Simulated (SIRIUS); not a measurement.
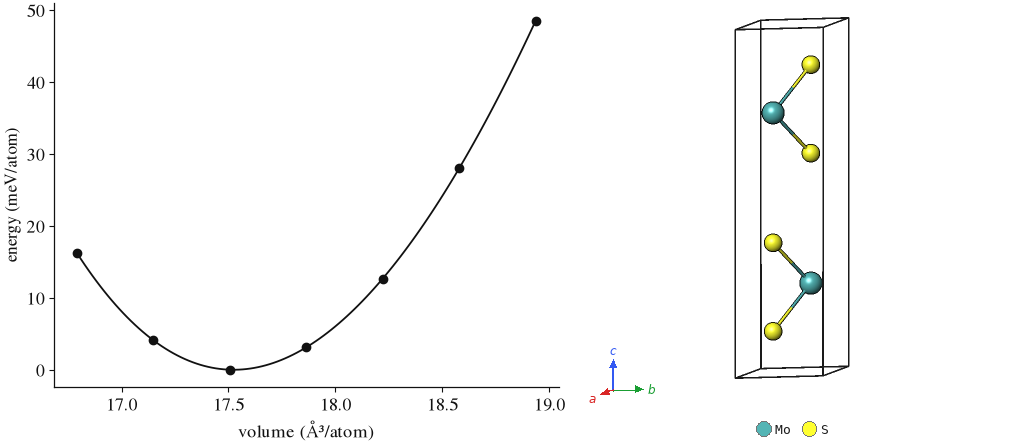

Plotted: energy against volume for MoS₂, space group P6_3/mmc (No. 194). The conventional cell is drawn beside the plot.

The given structure:
```
Mo S
1.0
     3.16900    0.00000    0.00000
    -1.58450    2.74443    0.00000
     0.00000    0.00000   12.32400
Mo S
2 4
Direct
  0.66667 0.33333 0.75000
  0.33333 0.66667 0.25000
  0.66667 0.33333 0.37700
  0.33333 0.66667 0.87700
  0.66667 0.33333 0.12300
  0.33333 0.66667 0.62300
```

Method: plane-wave DFT, no spin polarisation; energies at scaled volumes of the given cell, shape and fractions fixed, counted from the fit's minimum, third-order Birch-Murnaghan fit (SIRIUS 7.12.0). Level: PBEsol.

| setting | value |
| --- | --- |
| k mesh | 10×10×3 |
| occupations | Fermi–Dirac |
| smearing width | 0.05 eV |
| potentials | dojo sr pbesol 0.4.1 standard |
| wave cutoff | 1102 eV |
| density cutoff | 4408 eV |

From this curve and the settings, what does the calculation give for the pressure at the same points?

The pressure falls from 7.36 GPa at volume 16.79 Å³/atom to −10.27 GPa at 18.94 Å³/atom, and changes sign near 17.52 Å³/atom.

```tsv
volume (Å³/atom)	pressure (GPa)
16.79	7.36
17.15	3.55
17.51	0.15
17.86	-2.90
18.22	-5.63
18.58	-8.08
18.94	-10.27
```

Limits of the calculation: the atomic fractions, and in a volume scan the shape, are frozen while scaling, which makes layered, chain and framework solids too stiff.

The PBEsol equation of state behind this (6 atoms in its input) took 17 min of wall time on 4 threads of Intel Xeon Platinum 8375C (Ice Lake). The host was shared with other jobs, which can slow a run.
